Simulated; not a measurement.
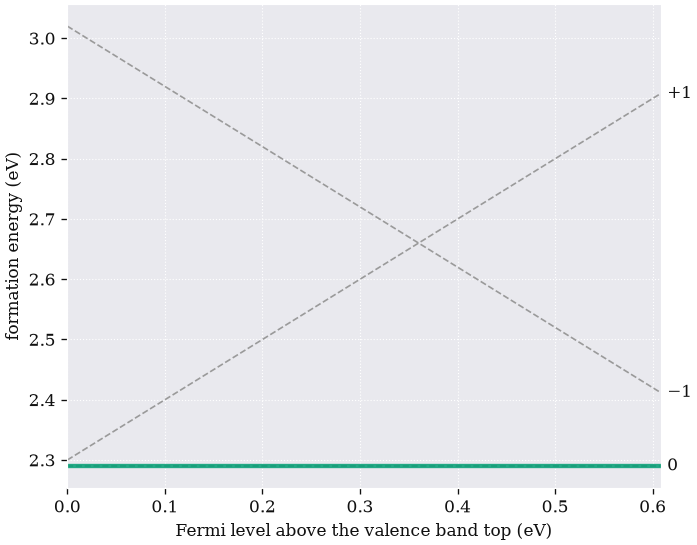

Calculation: charge states of a point defect in a periodic supercell, each relaxed, energies over the elements' standard states with the Fermi level at the host's valence band top, point-charge and potential alignment terms added, no band filling term, levels over that top; plane waves with PAW datasets; energies extrapolated to zero smearing. Level: PBE, allowed.

host atoms in supercell 16; wave cutoff 420 eV; k mesh 2×2×2; occupations Gaussian; smearing width 0.01 eV; k shift (0, 0, 0) (mesh steps); start displacement 0 Å; defect kind substitution; removed element Si; added element Hf; defect place (0.25, 0.25, 0.25) (fraction of the host cell vector); host gap 0.608 eV; static dielectric xx yy zz (12.98, 12.98, 12.98).

Structure:
```xyz
2
Lattice="0.0000 2.7350 2.7350 2.7350 0.0000 2.7350 2.7350 2.7350 0.0000" Properties=species:S:1:pos:R:3 pbc="T T T"
Si    1.3675    1.3675    1.3675
Si    0.0000    0.0000    0.0000
```

Formation energy of each charge state against the Fermi level for substitution (removed Si, added Hf) in Si. The thick line follows the lowest charge state; the axis spans the host's computed gap.

Of the charges run, 0 is the lowest at every Fermi level in the gap, so no transition level between them lies inside it. Of the charges run, the lowest is 0 at the valence band top, 0 at mid-gap and 0 at the conduction band bottom, 0.61 eV higher. With the Fermi level at mid-gap the formation energy is 2.3 eV against the elements' standard states.

Keep in mind: a crossing between the sampled k points may be missed; charged cell in a neutralising background; coarse k mesh; fractional moment from partly filled bands; narrow smearing for a metal; small supercell; symmetry that the supercell leaves at the site kept.

Input of one of the runs behind the figure:
```
crystal:
  lattice:
    - [0.0, 5.4700936587, -5.4700936587]
    - [5.4700936587, 5.4700936587, 0.0]
    - [5.4700936587, 0.0, -5.4700936587]
  atoms:
    - { symbol: Hf, position: [0.375, 0.375, 0.375], spin: 0.2 }
    - { symbol: Si, position: [0.372833788, 0.877166212, 0.372833788] }
    - { symbol: Si, position: [0.877166212, 0.372833788, 0.372833788] }
    - { symbol: Si, position: [0.877166212, 0.877166212, 0.372833788] }
    - { symbol: Si, position: [0.372833788, 0.372833788, 0.877166212] }
    - { symbol: Si, position: [0.372833788, 0.877166212, 0.877166212] }
    - { symbol: Si, position: [0.877166212, 0.372833788, 0.877166212] }
    - { symbol: Si, position: [0.875, 0.875, 0.875] }
    - { symbol: Si, position: [0.5089426083, 0.5089426083, -0.0268278248], spin: 0.2 }
    - { symbol: Si, position: [0.5012312556, -0.0004104185, -0.0004104185] }
    - { symbol: Si, position: [0.9995895815, 0.5012312556, -0.0004104185] }
    - { symbol: Si, position: [0.9995895815, -0.0004104185, -0.0004104185] }
    - { symbol: Si, position: [0.5089426083, 0.5089426083, 0.5089426083], spin: 0.2 }
    - { symbol: Si, position: [0.5089426083, -0.0268278248, 0.5089426083], spin: 0.2 }
    - { symbol: Si, position: [0.9731721752, 0.5089426083, 0.5089426083], spin: 0.2 }
    - { symbol: Si, position: [0.9995895815, -0.0004104185, 0.5012312556] }
  host:
    lattice:
      - [0.0, 2.7350468294, 2.7350468294]
      - [2.7350468294, 0.0, 2.7350468294]
      - [2.7350468294, 2.7350468294, 0.0]
    atoms:
      - { symbol: Si, position: [0.25, 0.25, 0.25] }
      - { symbol: Si, position: [0.0, 0.0, 0.0] }
total_charge: -1
basis:
  ecutwfc: 420
  xc_grid: 2
kpoints:
  mp_grid: { grid: [2, 2, 2], shift: [0.0, 0.0, 0.0] }
hamiltonian:
  xc: pbe
scf:
  occupations: { method: gaussian, width: 0.01 }
output:
  forces: true
  stress: false
  eigenvalues: true
  populations: true
  charged_corrections:
    defect_position: [0.375, 0.375, 0.375]
    epsilon: [[12.9823, 0.0, 0.0], [0.0, 12.9823, 0.0], [0.0, 0.0, 12.9823]]
  write_density: true
  write_potential: true
  elf: true
  volumetric_format: npy
magnetization:
  spin_polarized: true
relax:
  adjacent_minimum: "off"
  f_tol: 0.025
  max_steps: 45
```

Command:
```bash
dft run input.yaml --threads 4 --pin off --max-ram 10240MiB --backend cpu --events-out ev --progress --plain --runs-dir out
```

Wall-clock times with 16 atoms in the input: PBE single point, 0.76 s on 4 threads of Arm Neoverse V2; PBE relaxation (3 runs), 5.4 to 11 s each on 4 threads of Arm Neoverse V1. The times give a sense of scale, and aren't a controlled comparison. The machines were shared with other jobs. The program was a development build.
